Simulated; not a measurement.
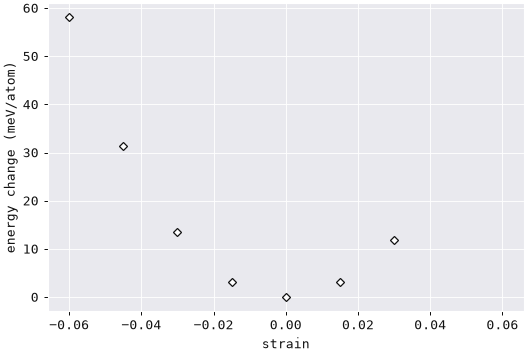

The plot gives the computed energy change against strain for MoS₂, space group P6_3/mmc (No. 194).

The given structure:
```
CELL_PARAMETERS angstrom
3.18558 0.00000 0.00000
-1.59279 2.75880 0.00000
0.00000 0.00000 14.51045
ATOMIC_POSITIONS crystal
Mo 0.33333 0.66667 0.25000
Mo 0.66667 0.33333 0.75000
S 0.33333 0.66667 0.64232
S 0.66667 0.33333 0.14232
S 0.33333 0.66667 0.85768
S 0.66667 0.33333 0.35768
```

How it was computed, with an electronic-structure code: homogeneous strain of a crystal along one Voigt pattern with engineering shear, fractional coordinates fixed, by plane-wave density functional theory with PAW datasets, free energies less that of the undisturbed cell; scalar-relativistic. Level: PBE, no spin polarisation.

- wave cutoff: 420 eV
- k mesh: 12×12×2
- occupations: Gaussian
- smearing width: 0.05 eV
- k shift: (0, 0, 0) (mesh steps)
- start: relaxed
- strain pattern: (0, 1, 0, 0, 0, 0) (xx yy zz yz xz xy with engineering shear)

The points at strain 0.0450, 0.0525 and 0.0600 are left out of the plot. What values does the calculation give there?

```csv
strain,energy change (meV/atom)
0.0450,25.78
0.0525,34.45
0.0600,44.19
```

Timing: 10 of the runs behind this (PBE single point; inputs of 6 atoms) took 19 to 56 s of wall time each (median 39 s), on one thread of Intel Xeon at 2.5 GHz (Skylake/Cascade Lake). Launch command: `dft run input.yaml --threads 1 --pin off --max-ram 2560MiB --backend cpu --events-out ev --progress --plain --runs-dir out`. The hosts were shared with other jobs. The program was a development build.
